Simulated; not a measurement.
**Band-structure calculation, with input and output: SrTiO₃**

- system: SrTiO₃ (5 atoms in the cell)
- method: DFT, PBEsol, all-electron LAPW, scalar-relativistic, no spin polarisation

The structure derives from an entry of the Crystallography Open Database. It belongs to a series of runs on one base structure; here: equal xx and yy strain of +2 %.

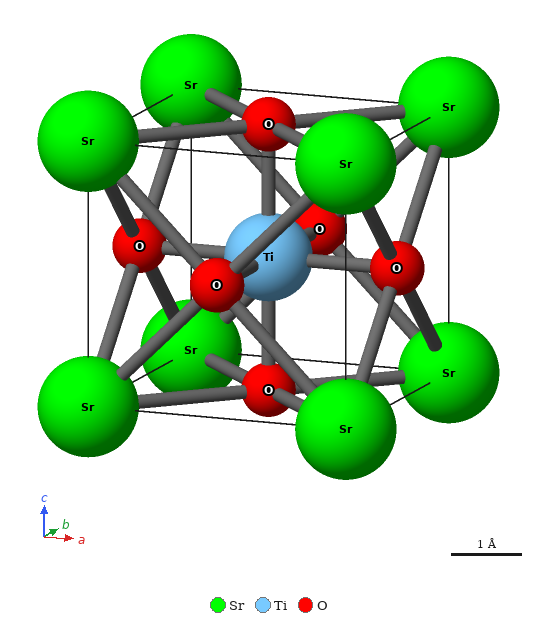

**Figure 1.** The structure (ball-and-stick view of the cell of the calculation, seen slightly off an axis).

## Results in brief

| quantity | value |
| --- | --- |
| outcome | converged |
| space group (tolerance 0.01 Å) | P4/mmm (123) |
| electrons in bands | 72 |
| free energy | −115808.5808 eV |
| Fermi energy | 11.130 eV |
| pressure | −8.28 GPa |
| electronic character | gap of 1.72 eV |
| largest force (length of the vector) | under 0.001 eV/Å |
| hardware | 2 threads of Arm Neoverse V1, 112 GiB of memory available, shared host |
| wall time | 47 s (CPU time 94 s) |
| peak memory | 0.62 GiB |

## Notes

The cell is under a tension of 8.3 GPa at this level, so it is not at its volume of zero pressure.

## Input file
```yaml
crystal:
  lattice:
    - [3.9831, 0.0, 0.0]
    - [0.0, 3.9831, 0.0]
    - [0.0, 0.0, 3.905]
  atoms:
    - { symbol: Sr, position: [0.0, 0.0, 0.0] }
    - { symbol: Ti, position: [0.5, 0.5, 0.5] }
    - { symbol: O, position: [0.0, 0.5, 0.5] }
    - { symbol: O, position: [0.5, 0.0, 0.5] }
    - { symbol: O, position: [0.5, 0.5, 0.0] }
kpoints:
  mp_grid: { grid: [7, 7, 7] }
  band_path:
    path:
      - [0.0, 0.0, 0.0]
      - [0.0, 0.5, 0.0]
      - [0.5, 0.5, 0.0]
      - [0.0, 0.0, 0.0]
      - [0.0, 0.0, 0.5]
      - [0.0, 0.5, 0.5]
      - [0.5, 0.5, 0.5]
      - [0.0, 0.0, 0.5]
      - [0.0, 0.5, 0.0]
    npoints: 5
scf:
  occupations: { method: fermi_dirac, width: 0.05 }
hamiltonian:
  xc: pbesol
  pseudopotentials: { kind: all_electron, lapw: { basis_error: 0.001 } }
output:
  forces: true
  stress: true
  eigenvalues: true
```

Run as:
```bash
dft run input.yaml --threads 2 --pin off --max-ram 8192MiB --backend cpu --events-out ev --progress --plain --runs-dir out
```

## Log
```
LAPW: plane waves up to 10.332 Å⁻¹, error target 1.0e-3 eV per atom; small_component_spin mean_spin; O in spheres of 0.910 Å, 8 of its electrons in bands, Dirac shells []; Ti in spheres of 1.043 Å, 20 of its electrons in bands, Dirac shells []; Sr in spheres of 1.043 Å, 28 of its electrons in bands, Dirac shells [] (how accurate: hamiltonian.pseudopotentials.lapw.basis_error, Limitations)
Engine: dft, aarch64-unknown-linux-gnu
Pseudopotentials: kind: all_electron
Pseudopotential: Sr, LAPW, valence charge 28, lapw/all_electron/scalar/gaussian/Sr, Koelling and Harmon's equation, gaussian nucleus
Pseudopotential: Ti, LAPW, valence charge 20, lapw/all_electron/scalar/gaussian/Ti, Koelling and Harmon's equation, gaussian nucleus
Pseudopotential: O, LAPW, valence charge 8, lapw/all_electron/scalar/gaussian/O, Koelling and Harmon's equation, gaussian nucleus
Functional definition: PBEsol
  exchange = pbesol_x
  correlation = pbesol_c
Crystal: 5 atoms, lattice volume = 61.953 Å³
Basis set: ecut = 406.7129154087227 eV, 1173 PW (Γ), exchange–correlation at level 2
Bands: 44, of which v1, the nominal top of the filled ones, is band 36 counted from 1 (35 counted from 0)
Symmetry: 16 space group operations
Space group: P4/mmm (ITA 123), of the structure as read, at distance tolerance 4.0e-5 Å
k-points: 40 of 343
Non-local potential: Sr, projectors of the file, none
Non-local potential: Ti, projectors of the file, none
Non-local potential: O, projectors of the file, none
Initial density: superposition of atomic densities (chi_scale 0.1, normalization cell, long waves kept (reshape's long-wave potential 0.00 eV rms))
Initial wavefunctions: plane waves of lowest kinetic energy (no species holds an atomic orbital)
Functional: x = pbesol(κ = 0.804, μ = 0.12345679012345678), c = pbesol(β = 0.046)
iter 1 solved again at ethr=1.76e-2 eV; its pass at ethr=1.00e-1 eV (dr2=1.26e1 eV) is discarded
SCF iter   1: F=—  HF=-115814.433190 eV  |F-HF|=—  |Δ(HF+E_count)|=         —  Δρ=1.33e-1  dr2=1.26e1  ethr=1.76e-2  ⟨swp⟩=2.0  Hψ=11026  notcnv=0
preconditioner: auto → Resta (q_TF=auto, 2.797 Å⁻¹)  ε∞=3.1  [insulator: Δε(μ)=5.809 eV  Ē_g=19.920 eV  σ=0.050 eV  W_gap=1.00  n_scr=26 (ndim 8)  ℏωp=29.1 eV  f_vac=0.000  D(μ)=0.00/eV (n_scr^D=0)  ε∞_Penn≈3.1]
SCF iter   2: F=—  HF=-115810.851514 eV  |F-HF|=—  |Δ(HF+E_count)|=    3.58e0  Δρ=8.95e-2  dr2=7.12e0  ethr=1.75e-2  ⟨swp⟩=3.0  Hψ=5586  notcnv=0
preconditioner: auto → Kerker (q_TF=auto, 2.797 Å⁻¹)  [metal: Δε(μ)=0.052 eV  Ē_g=12.128 eV  σ=0.050 eV  W_gap=0.25  n_scr=26 (ndim 8)  ℏωp=25.8 eV  f_vac=0.000  D(μ)=1.64/eV (n_scr^D=6)]
SCF iter   3: F=—  HF=-115809.097203 eV  |F-HF|=—  |Δ(HF+E_count)|=    1.75e0  Δρ=4.96e-2  dr2=1.88e0  ethr=9.89e-3  ⟨swp⟩=3.0  Hψ=5147  notcnv=0
SCF iter   4: F=—  HF=-115808.654806 eV  |F-HF|=—  |Δ(HF+E_count)|=   4.42e-1  Δρ=2.13e-2  dr2=3.93e-1  ethr=2.62e-3  ⟨swp⟩=2.1  Hψ=5311  notcnv=0
SCF iter   5: F=—  HF=-115808.684205 eV  |F-HF|=—  |Δ(HF+E_count)|=         —  Δρ=1.81e-2  dr2=3.19e-1  ethr=5.46e-4  ⟨swp⟩=3.0  Hψ=5612  notcnv=0
the basis was enlarged: its passes take 2.0 MiB over the memory plan, 2 of 2 planned eigensolver slots
SCF iter   6: F=—  HF=-115808.591441 eV  |F-HF|=—  |Δ(HF+E_count)|=   9.28e-2  Δρ=5.97e-3  dr2=3.88e-2  ethr=4.42e-4  ⟨swp⟩=2.0  Hψ=5179  notcnv=0
SCF iter   7: F=—  HF=-115808.582815 eV  |F-HF|=—  |Δ(HF+E_count)|=   8.63e-3  Δρ=2.20e-3  dr2=6.15e-3  ethr=5.39e-5  ⟨swp⟩=2.0  Hψ=5361  notcnv=0
SCF iter   8: F=—  HF=-115808.581227 eV  |F-HF|=—  |Δ(HF+E_count)|=   1.59e-3  Δρ=1.08e-3  dr2=1.67e-3  ethr=8.53e-6  ⟨swp⟩=2.1  Hψ=5239  notcnv=0
SCF iter   9: F=—  HF=-115808.580935 eV  |F-HF|=—  |Δ(HF+E_count)|=   2.93e-4  Δρ=7.80e-4  dr2=6.24e-4  ethr=2.31e-6  ⟨swp⟩=2.0  Hψ=5241  notcnv=0
iter 10 solved again at ethr=7.39e-9 eV; its pass at ethr=8.66e-7 eV (dr2=5.32e-6 eV) is discarded
SCF iter  10: F=—  HF=-115808.580773 eV  |F-HF|=—  |Δ(HF+E_count)|=   1.62e-4  Δρ=8.57e-5  dr2=5.30e-6  ethr=7.39e-9  ⟨swp⟩=2.0  Hψ=8764  notcnv=0
SCF iter  11: F=—  HF=-115808.580770 eV  |F-HF|=—  |Δ(HF+E_count)|=   3.24e-6  Δρ=2.69e-5  dr2=5.32e-7  ethr=7.36e-9  ⟨swp⟩=2.2  Hψ=5211  notcnv=0
SCF iter  12: F=-115808.580770 eV  HF=-115808.580770 eV  |F-HF|=5.17e-8  |Δ(HF+E_count)|=   3.38e-7  Δρ=7.99e-6  dr2=7.19e-8  ethr=7.39e-10  ⟨swp⟩=3.0  Hψ=5321  notcnv=0
SCF 1 converged in 12 iterations: F = -115808.580770 eV  dr2 = 7.19e-8
```

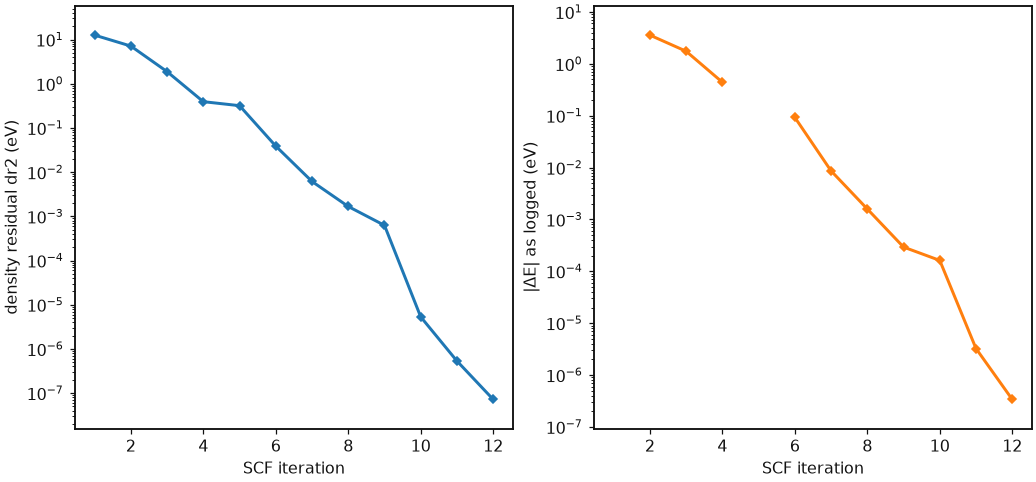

**Figure 2.** Convergence of the self-consistent field: density residual dr2 and size of the energy change against the SCF iteration. The residual falls at every step.

```
NSCF: frozen V_eff on 41 k-points
SCF converged after 12 iterations
Free energy (F): -115808.580770 eV
Harris-Foulkes:  -115808.580770 eV  (|F-HF|=5.17e-8)
Internal energy: -115808.580770 eV  (E = F + TS)
E sigma→0 (E₀):  -115808.580770 eV
Fermi energy:    11.129940 eV
--- Per-component energies (eV) ---
  E_band       = -9900.149796
  E_kinetic    = 118564.651492
  E_xc         = -4610.577506
  E_electrostatic = -229762.654756  (all electrons and nuclei)
  E_smearing   = -0.000000  (= −TS)
  E_closure    = 0.000000  (closes the sum)
  E_atoms      = -115767.714495  (free atoms, spherical and without spin; not in F)
  Σ components = -115808.580770   (vs F -115808.580770, Δ=0.00e0)
  Basis errors (estimates in eV, not in F): energy 5.2e-4 per atom: plane waves 4.9e-4 (2.8e-4 summed), levels above the bands 8.3e-64, relativity 7.2e-8, radial functions 3.2e-5, core shells 6.8e-13; eigenvalues (radial functions only) 4.0e-6; not estimated: angular momenta, meshes, grids; target (lapw.basis_error) 1.0e-3; muffin-tin radii O 0.910 Å, Ti 1.043 Å, Sr 1.043 Å
--- Forces (eV/Å), atoms counted from 1 ---
  atom   1  Sr    -0.00000000     0.00000000     0.00000000
  atom   2  Ti     0.00000000     0.00000000     0.00000000
  atom   3  O      0.00000000     0.00000000     0.00000000
  atom   4  O     -0.00000000     0.00000000     0.00000000
  atom   5  O      0.00000000     0.00000000     0.00000000
  max |Σ_I F_I| component: 1.97e-30 eV/Å
--- Stress (GPa, compression-positive) ---
       -9.605668       0.000000       0.000000
        0.000000      -9.605668       0.000000
        0.000000       0.000000      -5.626667
  P = ⅓ Tr σ = -8.2793 GPa (-82.793 kbar)
--- Band table (eV; the first three rows and the last of 40) ---
  k-point 0: bands = ["-520.3261", "-492.0788", "-492.0410", "-492.0410", "-427.9253", "-427.9253", "-427.9159", "-314.6432", "-237.2437", "-237.2437", "-237.2437", "-109.4435", "-109.4433", "-109.4427", "-109.4424", "-109.4424", "-46.0466", "-22.4515", "-22.4094", "-22.3928", "-22.3928", "-6.9639", "-6.0261", "-5.9435", "-4.4689", "-4.4689", "-4.4436", "7.4030", "7.4030", "7.5027", "9.1061", "9.1061", "9.1753", "9.8755", "9.8755", "9.8901", "11.9881", "12.0202", "12.0202", "14.2721", "14.4166", "15.4343", "15.6098", "15.9508"]
  k-point 1: bands = ["-520.3261", "-492.0788", "-492.0410", "-492.0410", "-427.9253", "-427.9253", "-427.9159", "-314.6432", "-237.2437", "-237.2437", "-237.2437", "-109.4435", "-109.4433", "-109.4427", "-109.4424", "-109.4424", "-46.0463", "-22.4796", "-22.3923", "-22.3923", "-22.3906", "-6.9500", "-6.0480", "-5.9357", "-4.4599", "-4.4599", "-4.3164", "7.2126", "7.3946", "7.3946", "8.8316", "8.8316", "8.9956", "9.3127", "9.7544", "9.7544", "12.0191", "12.4748", "12.4748", "14.2742", "14.9591", "15.7757", "15.9702", "16.4597"]
  k-point 2: bands = ["-520.3261", "-492.0788", "-492.0410", "-492.0410", "-427.9253", "-427.9253", "-427.9159", "-314.6432", "-237.2437", "-237.2437", "-237.2437", "-109.4435", "-109.4433", "-109.4427", "-109.4424", "-109.4424", "-46.0457", "-22.5225", "-22.3910", "-22.3910", "-22.3681", "-7.0035", "-5.9518", "-5.9182", "-4.4397", "-4.4397", "-4.0786", "6.5327", "7.3915", "7.3915", "8.2959", "8.2959", "8.4143", "8.6371", "9.6015", "9.6015", "12.0909", "13.3051", "13.3051", "14.2782", "15.8368", "16.6220", "16.7733", "17.7678"]
  k-point 39: bands = ["-520.3261", "-492.0788", "-492.0410", "-492.0410", "-427.9253", "-427.9253", "-427.9159", "-314.6432", "-237.2437", "-237.2437", "-237.2437", "-109.4435", "-109.4432", "-109.4427", "-109.4424", "-109.4424", "-46.0431", "-22.4734", "-22.4420", "-22.4408", "-22.4002", "-5.8723", "-5.7413", "-5.7137", "-4.6575", "-4.6326", "-4.5350", "5.7578", "6.2174", "6.3768", "6.5123", "6.5927", "6.7243", "10.0845", "10.1210", "10.1915", "14.3359", "14.4337", "14.4423", "17.1445", "17.2172", "17.2287", "17.9610", "18.2632"]
```

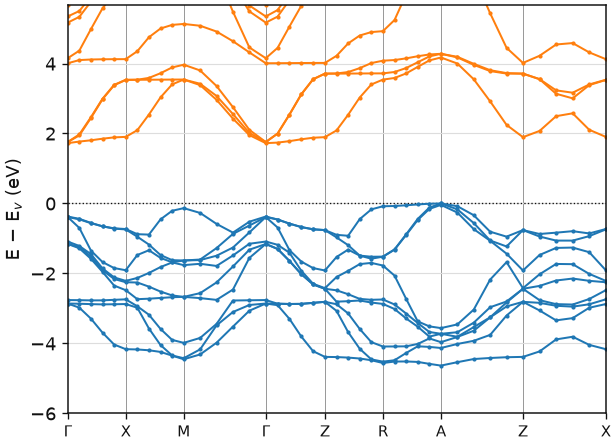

**Figure 3.** Band structure along Γ–X–M–Γ–Z–R–A–Z–X, with energies from the valence-band top. There is a gap of 1.72 eV on this path, indirect, from A to Γ.
